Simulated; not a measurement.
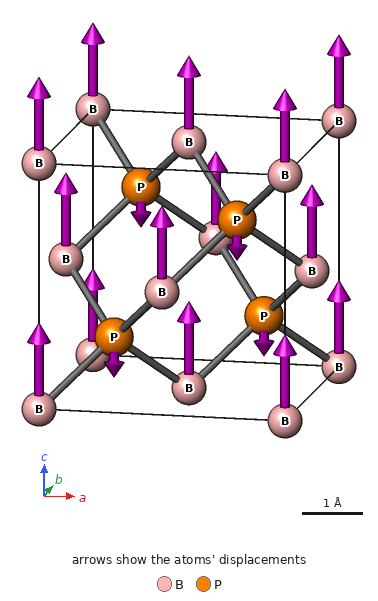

The lowest optical mode of a crystal of BP relaxed at 50 GPa, space group F-43m (No. 216), at the zone centre. The purple arrows are the displacements of the atoms (eigenvector over the root of the mass), of arbitrary overall length and sign. The picture is a ball-and-stick view of the conventional cell (4 times the calculation's cell), seen slightly off an axis. Lengths and directions refer to the drawn axes.

All numbers below come from DFT PBEsol, scalar-relativistic, plane waves, PAW.

Input
```yaml
crystal:
  lattice:
    - [0.0, 2.1124788745, 2.1124788745]
    - [2.1124788745, 0.0, 2.1124788745]
    - [2.1124788745, 2.1124788745, 0.0]
  atoms:
    - { symbol: B, position: [0.0, 0.0, 0.0] }
    - { symbol: P, position: [0.75, 0.75, 0.75] }
basis:
  ecutwfc: 420
kpoints:
  mp_grid: { grid: [12, 12, 12] }
hamiltonian:
  xc: pbesol
scf:
  occupations: { method: fixed }
output:
  eigenvalues: true
phonons:
  method: dfpt
  dielectric: true
  rigid_motions: translations
  eigenvectors: true
```

Launched with:
```bash
dft run input.yaml --threads 1 --pin off --max-ram 3072MiB --backend cpu --events-out ev --progress --plain --runs-dir out
```

Frequencies are those without the non-analytic (LO–TO) term.

### Is this crystal at a minimum with respect to the drawn distortion?

Yes: this softest mode has a real frequency, and so have all others here. That speaks for this wave vector alone: the rest of the zone isn't judged here. This is the T₂ mode (triply degenerate; one member of the set is drawn) at 990 cm⁻¹, the only optical level, infrared- and Raman-active by symmetry. The B sublattice moves against the P sublattice, along c; the kinetic energy is shared as B 74 %, P 26 %. Its infrared intensity is 13 (D/Å)²/amu for the set. The value is the transverse one; the longitudinal partner lies at 1017 cm⁻¹.

Run time: the PBEsol phonon run behind this took 69 s of wall time on one thread of Intel Xeon at 2.5 GHz (Skylake/Cascade Lake), with a peak memory of 0.54 GiB. The host was shared, so the time is rough. The program was a development build.
